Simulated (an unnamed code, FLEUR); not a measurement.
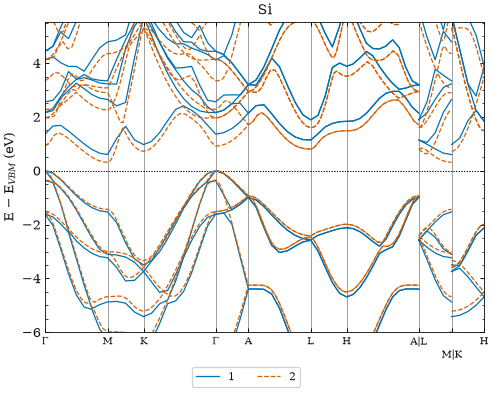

Band structures of hexagonal-diamond (lonsdaleite-type) Si, space group P6_3/mmc, 4 atoms in the cell (a = 3.831 Å, c = 6.333 Å (hexagonal axes)), by two methods on the same cell. Each is counted from its own valence-band top.

Which curve is which? The methods: LDA (unnamed code), r2SCAN (FLEUR).

Answer. 1 is r2SCAN (FLEUR); 2 is LDA (unnamed code). r2SCAN (FLEUR) gives a gap of 0.60 eV along the path and LDA (unnamed code) gives a gap of 0.31 eV along the path.

Settings. r2SCAN (FLEUR): all-electron, no spin polarisation, no spin-orbit coupling, 8×8×4 k mesh, Fermi-Dirac smearing of 0.05 eV (FLEUR). LDA (unnamed code): unnamed-code PAW, no spin polarisation, no spin-orbit coupling, 8×8×4 k mesh, 420 eV cutoff, Fermi-Dirac smearing of 0.05 eV (unnamed code).

Bands are joined in order of energy. The two runs differ in program as well. LDA, GGA and most meta-GGA functionals understate gaps. This isn't the form of Si at room conditions, which is diamond. LDA (unnamed code): the PAW data sets were made with another functional. r2SCAN (FLEUR): the meta-GGA is that of a development version, with a GGA for the radial functions and cores and without core tails.

Wall time with 4 atoms in the input: LDA band structure in the unnamed code, 3.2 s on 2 threads of AMD EPYC 7R43 (Zen 3). The hosts were shared, so the times are rough. The unnamed code was a development build.
